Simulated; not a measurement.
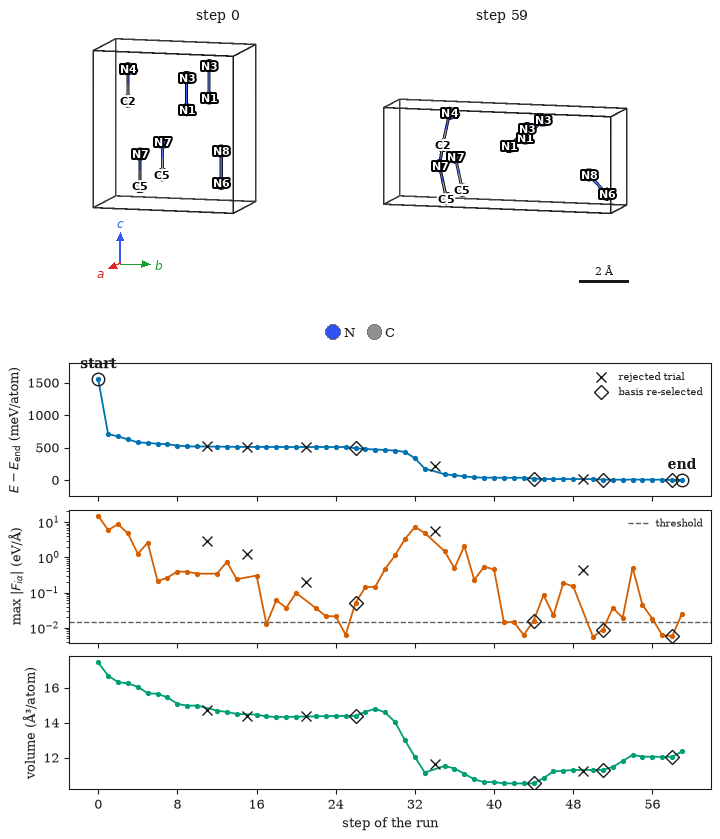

First and last geometry of a relaxation of crystalline CN$_{3}$ (set up in Pmn2_1), with the history of the run. The picture is a ball-and-stick view of the cell of the calculation, seen slightly off an axis.

Case: 2 of 8 N sites taken by C, cell and atoms relaxed.

Method: DFT PBE+D3(BJ), scalar-relativistic, plane waves, PAW.

Input file:
```yaml
crystal:
  lattice:
    - [-1.7458525095, -3.023905249, 0.0]
    - [-5.2375575285, 3.023905249, 0.0]
    - [0.0, 0.0, -6.6079515979]
  atoms:
    - { symbol: "N", position: [0.0, 0.6666666667, 0.6475163228] }
    - { symbol: C, position: [0.5, 0.1666666667, 0.6475163228] }
    - { symbol: "N", position: [0.0, 0.6666666667, 0.8524836772] }
    - { symbol: "N", position: [0.5, 0.1666666667, 0.8524836772] }
    - { symbol: C, position: [0.0, 0.3333333333, 0.1475163228] }
    - { symbol: "N", position: [0.5, 0.8333333333, 0.1475163228] }
    - { symbol: "N", position: [0.0, 0.3333333333, 0.3524836772] }
    - { symbol: "N", position: [0.5, 0.8333333333, 0.3524836772] }
basis:
  ecutwfc: 420
kpoints:
  mp_grid: { grid: [8, 4, 4] }
hamiltonian:
  xc: pbe
  dispersion: d3bj
scf:
  occupations: { method: gaussian, width: 0.02 }
output:
  forces: true
  stress: true
  eigenvalues: true
relax:
  adjacent_minimum: "off"
  f_tol: 0.015
  max_steps: 60
  cell: { stress_tol: 0.15 }
```

Run as
```bash
dft run input.yaml --threads 1 --pin off --max-ram 2560MiB --backend cpu --events-out ev --progress --plain --runs-dir out
```

What do the curves and the structures tell?

The relaxation stopped without meeting its thresholds, so the last structure isn't shown to be converged. The largest moves relative to the cell, 1.12 Å, are those of N1 and N6. N6 goes along +b. Largest moves by element: N 1.12 Å, C 0.62 Å. Cell: a 3.492 → 2.480 Å (−29.0 %), b 6.048 → 9.803 Å (+62.1 %), c 6.608 → 4.066 Å (−38.5 %). Volume −29.2 %. Some distances before and after: C2–N7 2.804 → 1.424 Å, N1–N3 1.354 → 1.100 Å, C2–N4 1.354 → 1.398 Å. New near contacts form: C2–N7 (2.80 → 1.42 Å), N4–C5 (2.80 → 1.42 Å). The space group stays Pmn2_1 (No. 31). After 50 accepted moves (59 points after the start) the energy has fallen by 1553 meV per atom. Largest force component: 15 eV/Å at the start, 0.025 eV/Å at the end. Pressure: −25.47 GPa at the start and 0.15 GPa at the end. The line search rejected the trial steps at points 11, 15, 21, 34, 49 of the run, counted from 0. At 4 points the geometry stayed and the basis and grid were re-selected for the new cell (energy shift of 19.4 meV per atom at most each time).

```
step  E − E(0), meV/atom  largest force component, eV/Å  pressure, GPa  volume, Å³/atom                      note
   0                0.00                        14.9821         -25.47           17.443                          
   1             -845.13                         5.9402         -10.12           16.688                          
   2             -879.00                         8.6884           9.95           16.322                          
   3             -926.00                         4.7562           6.00           16.248                          
   4             -972.11                         1.2583           1.00           16.052                          
   5             -980.59                         2.6036          -4.92           15.683                          
   6             -992.37                         0.2106          -0.61           15.650                          
   7             -999.33                         0.2671          -0.02           15.446                          
   8            -1021.55                         0.3950           0.34           15.075                          
   9            -1033.42                         0.3894           0.26           14.971                          
  10            -1035.36                         0.3443          -0.18           14.980                          
  13            -1038.08                         0.7415          -1.42           14.611                          
  15            -1041.57                         1.2699           1.18           14.391                  rejected
  18            -1043.38                         0.0608           0.04           14.330                          
  20            -1043.44                         0.0978          -0.02           14.340                          
  23            -1043.34                         0.0214          -0.02           14.378                          
  25            -1043.32                         0.0064          -0.01           14.385                          
  28            -1081.91                         0.1462           0.10           14.798                          
  31            -1119.33                         3.3136           0.57           12.990                          
  33            -1376.03                         4.9138           2.71           11.147                          
  36            -1479.47                         0.4923          -3.21           11.377                          
  38            -1512.43                         0.2297          -1.68           10.755                          
  41            -1517.32                         0.0142          -0.13           10.528                          
  44            -1530.73                         0.0160           1.05           10.524  same geometry, new basis
  46            -1537.36                         0.0227          -0.12           11.210                          
  49            -1536.79                         0.4427           1.28           11.260                  rejected
  51            -1546.12                         0.0090           0.99           11.294  same geometry, new basis
  54            -1544.99                         0.5088          -1.18           12.154                          
  56            -1546.50                         0.0180           0.00           12.048                          
  59            -1553.11                         0.0252           0.15           12.356
```

Timing: the PBE+D3(BJ) cell relaxation behind this (8 atoms in its input) lasted 6.9 min of wall time on one thread of Intel Xeon 6975P-C (Granite Rapids), with a peak memory of 0.46 GiB. The host was shared with other jobs. The program was a development build.
